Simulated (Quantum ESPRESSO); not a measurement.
# Geometry relaxation, with input and output: Ru (part 1 of 2)

- system: Ru (2 atoms in the cell)
- method: Kohn-Sham DFT of a periodic cell, PBEsol, GBRV 1.5 PBEsol, no spin polarisation (Quantum ESPRESSO 7.5)

The structure derives from an entry of the Crystallography Open Database.

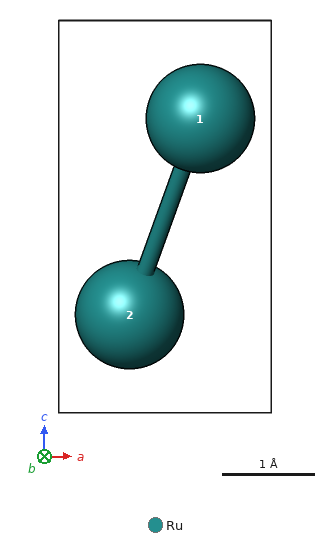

*The structure as given in the input (ball-and-stick view of the cell of the calculation, along the b axis; atoms are numbered from 1 in the order of the input). An atom can appear more than once, as a periodic image.*

Near neighbours in the periodic cell (some may lie outside the picture): Ru has 12 Ru at 2.64 to 2.68 Å.

Input
```
&CONTROL
  calculation = 'relax'
  prefix = 'pwscf'
  outdir = './tmp'
  pseudo_dir = './pseudo'
  tprnfor = .true.
  tstress = .true.
  disk_io = 'low'
  nstep = 40
  forc_conv_thr = 0.0004
  etot_conv_thr = 1d-05
/
&SYSTEM
  ibrav = 0
  A = 2.678742
  nat = 2
  ntyp = 1
  ecutwfc = 45
  ecutrho = 360
  nbnd = 24
  occupations = 'smearing'
  smearing = 'fd'
  degauss = 0.00367493
/
&ELECTRONS
  conv_thr = 4d-10
  electron_maxstep = 120
  mixing_beta = 0.5
/
&IONS
  ion_dynamics = 'bfgs'
/
ATOMIC_SPECIES
Ru   101.0700 ru_pbesol_v1.2.uspp.F.UPF
CELL_PARAMETERS alat
   1.0000000000    0.0000000000    0.0000000000
  -0.5000000000    0.8660254038    0.0000000000
   0.0000000000    0.0000000000    1.5984742092
ATOMIC_POSITIONS alat
Ru     0.5000000000    0.2886751346    1.1988556569
Ru     0.0000000000    0.5773502692    0.3996185523
K_POINTS automatic
11 11 6 0 0 0
```

Run on 2 threads of Arm Neoverse V1, 24 GiB of memory available, shared host.

Run as:
```bash
OMP_NUM_THREADS=1 mpirun -n 2 pw.x -nk 2 -in pw.in > pw.out
```

What the program printed
```
This program is part of the open-source Quantum ESPRESSO suite
     for quantum simulation of materials; please cite
         "P. Giannozzi et al., J. Phys.:Condens. Matter 21 395502 (2009);
         "P. Giannozzi et al., J. Phys.:Condens. Matter 29 465901 (2017);
         "P. Giannozzi et al., J. Chem. Phys. 152 154105 (2020);
          URL
     in publications or presentations arising from this work. More details at

     Message from routine setup:
     using ibrav=0 with symmetry is DISCOURAGED, use correct ibrav instead

     K-points division:     npool     =       2
     Subspace diagonalization in iterative solution of the eigenvalue problem:
     a serial algorithm will be used

     G-vector sticks info
     --------------------
     sticks:   dense  smooth     PW     G-vecs:    dense   smooth      PW
     Sum         649     313    109                20701     7367    1327

     Using Slab Decomposition

     bravais-lattice index     =            0
     lattice parameter (alat)  =       5.0621  a.u.
     unit-cell volume          =     179.5666 (a.u.)^3
     number of atoms/cell      =            2
     number of atomic types    =            1
     number of electrons       =        32.00
     number of Kohn-Sham states=           24
     kinetic-energy cutoff     =      45.0000  Ry
     charge density cutoff     =     360.0000  Ry
     scf convergence threshold =      4.0E-10
     mixing beta               =       0.5000
     number of iterations used =            8  plain     mixing
     energy convergence thresh.=      1.0E-05
     force convergence thresh. =      4.0E-04
     Exchange-correlation= SLA  PW   PSX  PSC
                           (   1   4  10   8   0   0   0)
     nstep                     =           40

     celldm(1)=   5.062089  celldm(2)=   0.000000  celldm(3)=   0.000000
     celldm(4)=   0.000000  celldm(5)=   0.000000  celldm(6)=   0.000000

     crystal axes: (cart. coord. in units of alat)
               a(1) = (   1.000000   0.000000   0.000000 )
               a(2) = (  -0.500000   0.866025   0.000000 )
               a(3) = (   0.000000   0.000000   1.598474 )

     reciprocal axes: (cart. coord. in units 2 pi/alat)
               b(1) = (  1.000000  0.577350 -0.000000 )
               b(2) = (  0.000000  1.154701  0.000000 )
               b(3) = (  0.000000 -0.000000  0.625597 )

     PseudoPot. # 1 for Ru read from file:
     ru_pbesol_v1.2.uspp.F.UPF
     Pseudo is Ultrasoft + core correction, Zval = 16.0
     Generated by new atomic code, or converted to UPF format
     Using radial grid of  967 points,  6 beta functions with:
                l(1) =   0
                l(2) =   0
                l(3) =   1
                l(4) =   1
                l(5) =   2
                l(6) =   2
     Q(r) pseudized with  8 coefficients,  rinner =    1.300   1.300   1.300
                                                       1.300   1.300

     atomic species   valence    mass     pseudopotential
     Ru               16.00   101.07000     Ru( 1.00)

     24 Sym. Ops., with inversion, found (12 have fractional translation)

   Cartesian axes

     site n.     atom                  positions (alat units)
         1        Ru     tau(   1) = (   0.5000000   0.2886751   1.1988557  )
         2        Ru     tau(   2) = (   0.0000000   0.5773503   0.3996186  )

     number of k points=    64  Fermi-Dirac smearing, width (Ry)=  0.0037
                       cart. coord. in units 2pi/alat
        k(    1) = (   0.0000000   0.0000000   0.0000000), wk =   0.0027548
        k(    2) = (   0.0000000   0.0000000   0.1042661), wk =   0.0055096
        k(    3) = (   0.0000000   0.0000000   0.2085322), wk =   0.0055096
        k(    4) = (   0.0000000   0.0000000  -0.3127983), wk =   0.0027548
        k(    5) = (   0.0000000   0.1049728   0.0000000), wk =   0.0165289
        k(    6) = (   0.0000000   0.1049728   0.1042661), wk =   0.0330579
        k(    7) = (   0.0000000   0.1049728   0.2085322), wk =   0.0330579
        k(    8) = (   0.0000000   0.1049728  -0.3127983), wk =   0.0165289
        k(    9) = (   0.0000000   0.2099456   0.0000000), wk =   0.0165289
        k(   10) = (   0.0000000   0.2099456   0.1042661), wk =   0.0330579
        k(   11) = (   0.0000000   0.2099456   0.2085322), wk =   0.0330579
        k(   12) = (   0.0000000   0.2099456  -0.3127983), wk =   0.0165289
        k(   13) = (   0.0000000   0.3149183   0.0000000), wk =   0.0165289
        k(   14) = (   0.0000000   0.3149183   0.1042661), wk =   0.0330579
        k(   15) = (   0.0000000   0.3149183   0.2085322), wk =   0.0330579
        k(   16) = (   0.0000000   0.3149183  -0.3127983), wk =   0.0165289
        k(   17) = (   0.0000000   0.4198911   0.0000000), wk =   0.0165289
        k(   18) = (   0.0000000   0.4198911   0.1042661), wk =   0.0330579
        k(   19) = (   0.0000000   0.4198911   0.2085322), wk =   0.0330579
        k(   20) = (   0.0000000   0.4198911  -0.3127983), wk =   0.0165289
        k(   21) = (   0.0000000   0.5248639   0.0000000), wk =   0.0165289
        k(   22) = (   0.0000000   0.5248639   0.1042661), wk =   0.0330579
        k(   23) = (   0.0000000   0.5248639   0.2085322), wk =   0.0330579
        k(   24) = (   0.0000000   0.5248639  -0.3127983), wk =   0.0165289
        k(   25) = (   0.0909091   0.1574592   0.0000000), wk =   0.0165289
        k(   26) = (   0.0909091   0.1574592   0.1042661), wk =   0.0330579
        k(   27) = (   0.0909091   0.1574592   0.2085322), wk =   0.0330579
        k(   28) = (   0.0909091   0.1574592  -0.3127983), wk =   0.0165289
        k(   29) = (   0.0909091   0.2624319   0.0000000), wk =   0.0330579
        k(   30) = (   0.0909091   0.2624319   0.1042661), wk =   0.0661157
        k(   31) = (   0.0909091   0.2624319   0.2085322), wk =   0.0661157
        k(   32) = (   0.0909091   0.2624319  -0.3127983), wk =   0.0330579
        k(   33) = (   0.0909091   0.3674047   0.0000000), wk =   0.0330579
        k(   34) = (   0.0909091   0.3674047   0.1042661), wk =   0.0661157
        k(   35) = (   0.0909091   0.3674047   0.2085322), wk =   0.0661157
        k(   36) = (   0.0909091   0.3674047  -0.3127983), wk =   0.0330579
        k(   37) = (   0.0909091   0.4723775   0.0000000), wk =   0.0330579
        k(   38) = (   0.0909091   0.4723775   0.1042661), wk =   0.0661157
        k(   39) = (   0.0909091   0.4723775   0.2085322), wk =   0.0661157
        k(   40) = (   0.0909091   0.4723775  -0.3127983), wk =   0.0330579
        k(   41) = (   0.0909091   0.5773503   0.0000000), wk =   0.0165289
        k(   42) = (   0.0909091   0.5773503   0.1042661), wk =   0.0330579
        k(   43) = (   0.0909091   0.5773503   0.2085322), wk =   0.0330579
        k(   44) = (   0.0909091   0.5773503  -0.3127983), wk =   0.0165289
        k(   45) = (   0.1818182   0.3149183   0.0000000), wk =   0.0165289
        k(   46) = (   0.1818182   0.3149183   0.1042661), wk =   0.0330579
        k(   47) = (   0.1818182   0.3149183   0.2085322), wk =   0.0330579
        k(   48) = (   0.1818182   0.3149183  -0.3127983), wk =   0.0165289
        k(   49) = (   0.1818182   0.4198911   0.0000000), wk =   0.0330579
        k(   50) = (   0.1818182   0.4198911   0.1042661), wk =   0.0661157
        k(   51) = (   0.1818182   0.4198911   0.2085322), wk =   0.0661157
        k(   52) = (   0.1818182   0.4198911  -0.3127983), wk =   0.0330579
        k(   53) = (   0.1818182   0.5248639   0.0000000), wk =   0.0330579
        k(   54) = (   0.1818182   0.5248639   0.1042661), wk =   0.0661157
        k(   55) = (   0.1818182   0.5248639   0.2085322), wk =   0.0661157
        k(   56) = (   0.1818182   0.5248639  -0.3127983), wk =   0.0330579
        k(   57) = (   0.2727273   0.4723775   0.0000000), wk =   0.0165289
        k(   58) = (   0.2727273   0.4723775   0.1042661), wk =   0.0330579
        k(   59) = (   0.2727273   0.4723775   0.2085322), wk =   0.0330579
        k(   60) = (   0.2727273   0.4723775  -0.3127983), wk =   0.0165289
        k(   61) = (   0.2727273   0.5773503   0.0000000), wk =   0.0165289
        k(   62) = (   0.2727273   0.5773503   0.1042661), wk =   0.0330579
        k(   63) = (   0.2727273   0.5773503   0.2085322), wk =   0.0330579
        k(   64) = (   0.2727273   0.5773503  -0.3127983), wk =   0.0165289

     Dense  grid:    20701 G-vectors     FFT dimensions: (  32,  32,  50)

     Smooth grid:     7367 G-vectors     FFT dimensions: (  24,  24,  36)

     Check: negative core charge=   -0.000001

     Initial potential from superposition of free atoms

     starting charge      30.0000, renormalised to      32.0000

     negative rho (up, down):  1.461E-01 0.000E+00
     Starting wfcs are   26 randomized atomic wfcs

     Self-consistent Calculation

     iteration #  1     ecut=    45.00 Ry     beta= 0.50
     Davidson diagonalization with overlap
     ethr =  1.00E-02,  avg # of iterations =  4.9

     negative rho (up, down):  1.439E-01 0.000E+00

     total energy              =    -387.93023882 Ry
     estimated scf accuracy    <       2.43659788 Ry

     iteration #  2     ecut=    45.00 Ry     beta= 0.50
     Davidson diagonalization with overlap
     ethr =  7.61E-03,  avg # of iterations =  2.0

     negative rho (up, down):  1.446E-01 0.000E+00

     total energy              =    -388.48912487 Ry
     estimated scf accuracy    <       0.02046875 Ry

     iteration #  3     ecut=    45.00 Ry     beta= 0.50
     Davidson diagonalization with overlap
     ethr =  6.40E-05,  avg # of iterations =  3.8

     negative rho (up, down):  1.438E-01 0.000E+00

     total energy              =    -388.49349353 Ry
     estimated scf accuracy    <       0.00053677 Ry

     iteration #  4     ecut=    45.00 Ry     beta= 0.50
     Davidson diagonalization with overlap
     ethr =  1.68E-06,  avg # of iterations =  4.2

     negative rho (up, down):  1.436E-01 0.000E+00

     total energy              =    -388.49355742 Ry
     estimated scf accuracy    <       0.00001611 Ry

     iteration #  5     ecut=    45.00 Ry     beta= 0.50
     Davidson diagonalization with overlap
     ethr =  5.04E-08,  avg # of iterations =  3.2

     negative rho (up, down):  1.433E-01 0.000E+00

     total energy              =    -388.49356306 Ry
     estimated scf accuracy    <       0.00000086 Ry

     iteration #  6     ecut=    45.00 Ry     beta= 0.50
     Davidson diagonalization with overlap
     ethr =  2.69E-09,  avg # of iterations =  2.0

     negative rho (up, down):  1.433E-01 0.000E+00

     total energy              =    -388.49356321 Ry
     estimated scf accuracy    <       0.00000006 Ry

     iteration #  7     ecut=    45.00 Ry     beta= 0.50
     Davidson diagonalization with overlap
     ethr =  1.92E-10,  avg # of iterations =  2.6

     negative rho (up, down):  1.433E-01 0.000E+00

     total energy              =    -388.49356322 Ry
     estimated scf accuracy    <          2.0E-09 Ry

     iteration #  8     ecut=    45.00 Ry     beta= 0.50
     Davidson diagonalization with overlap
     ethr =  6.24E-12,  avg # of iterations =  3.1

     negative rho (up, down):  1.433E-01 0.000E+00

     End of self-consistent calculation

          k = 0.0000 0.0000 0.0000 (   941 PWs)   bands (ev):

   -48.9209 -48.7059 -19.4520 -18.4473 -18.4473 -18.2745 -18.2745 -18.2466
    16.0221  17.8138  21.5302  21.5302  21.6036  22.2151  22.2151  22.8534
    22.8534  25.3351  25.4415  25.4415  34.5775  39.0205  41.3304  42.1319

          k = 0.0000 0.0000 0.1043 (   911 PWs)   bands (ev):

   -48.9067 -48.7205 -19.3749 -18.4358 -18.4358 -18.3313 -18.2862 -18.2862
    16.3313  17.9114  21.3923  21.3923  21.4574  22.0461  22.0461  23.2342
    23.2342  24.3903  25.4423  25.4423  35.8346  38.5072  41.3516  42.4375

          k = 0.0000 0.0000 0.2085 (   935 PWs)   bands (ev):

   -48.8679 -48.7603 -19.1617 -18.5596 -18.4044 -18.4044 -18.3180 -18.3180
    17.1404  18.0983  21.1769  21.2790  21.2790  21.6892  21.6892  22.6063
    24.0073  24.0073  25.2815  25.2815  38.2014  38.3790  40.2319  43.5689

          k = 0.0000 0.0000-0.3128 (   942 PWs)   bands (ev):

   -48.8143 -48.8143 -18.8644 -18.8644 -18.3613 -18.3613 -18.3613 -18.3613
    17.9494  17.9494  21.3393  21.3393  21.3857  21.3857  21.3857  21.3857
    24.7764  24.7764  24.7764  24.7764  38.5636  38.5636  42.0563  42.0563

          k = 0.0000 0.1050 0.0000 (   933 PWs)   bands (ev):

   -48.9077 -48.7003 -19.4219 -18.5136 -18.4692 -18.3429 -18.2840 -18.2598
    16.3337  18.0539  21.0347  21.7887  21.9935  22.1167  22.4542  22.4881
    22.6627  23.6868  25.5556  27.5537  34.5270  39.5624  41.6970  42.5832

          k = 0.0000 0.1050 0.1043 (   926 PWs)   bands (ev):

   -48.8940 -48.7144 -19.3501 -18.4997 -18.4569 -18.3989 -18.2965 -18.2964
    16.6304  18.1631  21.0409  21.5923  21.6052  21.7667  22.2687  22.9986
    23.1139  23.5072  25.5274  26.8589  35.8261  39.0557  41.7387  42.7101

          k = 0.0000 0.1050 0.2085 (   930 PWs)   bands (ev):

   -48.8565 -48.7528 -19.1518 -18.5972 -18.4598 -18.4232 -18.3494 -18.3306
    17.4158  18.3835  21.0025  21.1595  21.1852  21.4778  21.9064  22.4713
    23.9285  24.0590  25.3022  25.8589  38.3508  38.7263  40.6794  43.6037

          k = 0.0000 0.1050-0.3128 (   926 PWs)   bands (ev):

   -48.8048 -48.8048 -18.8765 -18.8765 -18.4060 -18.4060 -18.3771 -18.3771
    18.2390  18.2390  20.7352  20.7352  21.5932  21.5932  21.6106  21.6106
    24.7371  24.7371  24.9780  24.9780  38.9610  38.9610  42.1693  42.1693

          k = 0.0000 0.2099 0.0000 (   923 PWs)   bands (ev):

   -48.8712 -48.6859 -19.3365 -18.6915 -18.5256 -18.5223 -18.3111 -18.2997
    17.1630  18.5685  20.5201  21.2495  21.7411  22.2280  22.5296  22.7278
    22.9283  23.1347  25.7844  29.8888  34.3638  40.1717  41.9997  42.9351

          k = 0.0000 0.2099 0.1043 (   925 PWs)   bands (ev):

   -48.8590 -48.6985 -19.2833 -18.6688 -18.5748 -18.5114 -18.3270 -18.3256
    17.3977  18.7087  20.5772  20.9416  21.4615  22.0039  22.5282  22.8331
    23.1445  23.4286  25.6928  28.7269  35.8232  39.9998  41.6956  42.2767

          k = 0.0000 0.2099 0.2085 (   923 PWs)   bands (ev):

   -48.8254 -48.7327 -19.1371 -18.7338 -18.5908 -18.4725 -18.4001 -18.3653
    18.0300  19.0339  20.2344  20.7243  21.0125  21.9465  22.1828  22.5139
    23.8628  24.2893  25.3381  26.9742  38.2545  39.8156  41.3710  42.2218

          k = 0.0000 0.2099-0.3128 (   916 PWs)   bands (ev):

   -48.7792 -48.7792 -18.9356 -18.9356 -18.4973 -18.4973 -18.4191 -18.4191
    18.8192  18.8192  20.1663  20.1663  21.5190  21.5190  22.1439  22.1439
    24.6815  24.6815  25.4874  25.4874  39.6932  39.6932  41.8735  41.8735

          k = 0.0000 0.3149 0.0000 (   925 PWs)   bands (ev):

   -48.8207 -48.6695 -19.2102 -18.9240 -18.7486 -18.5963 -18.3660 -18.3490
    18.0797  18.6738  19.9677  20.6368  21.7173  21.7592  22.5017  23.6340
    23.8115  24.1373  25.9832  32.2424  34.1472  37.9345  40.4789  41.0428

          k = 0.0000 0.3149 0.1043 (   925 PWs)   bands (ev):

   -48.8107 -48.6798 -19.2078 -18.8730 -18.7900 -18.5800 -18.3786 -18.3658
    18.0927  18.8333  20.0244  20.5643  21.4043  21.8831  22.7265  23.7330
    23.9588  23.9803  25.8340  30.3719  35.9418  38.2532  40.6496  41.5146

          k = 0.0000 0.3149 0.2085 (   918 PWs)   bands (ev):

   -48.7832 -48.7076 -19.1692 -18.9428 -18.7025 -18.5353 -18.4360 -18.4116
    18.2603  19.1306  19.6723  20.5261  21.4566  22.2382  22.5767  23.3702
    24.2467  24.6910  25.4104  28.0503  37.8182  39.4261  40.4871  42.1214

          k = 0.0000 0.3149-0.3128 (   908 PWs)   bands (ev):

   -48.7455 -48.7455 -19.0738 -19.0738 -18.5517 -18.5517 -18.4737 -18.4737
    18.6943  18.6943  20.0487  20.0487  22.0433  22.0433  22.7700  22.7700
    24.8218  24.8218  26.0959  26.0959  39.3792  39.3792  40.8836  40.8836

          k = 0.0000 0.4199 0.0000 (   912 PWs)   bands (ev):

   -48.7694 -48.6590 -19.1368 -19.0679 -18.9492 -18.6588 -18.4530 -18.3854
    18.1387  18.6671  19.0417  21.3893  21.4594  22.1623  22.1891  24.8359
    25.2361  25.5056  26.1056  33.6741  34.4016  35.2981  38.9034  39.2042
```

Run time: the PBEsol relaxation behind this (2 atoms in its input) took 12 s (wall time) on 2 MPI ranks of Arm Neoverse V1. The machine was shared with other jobs.
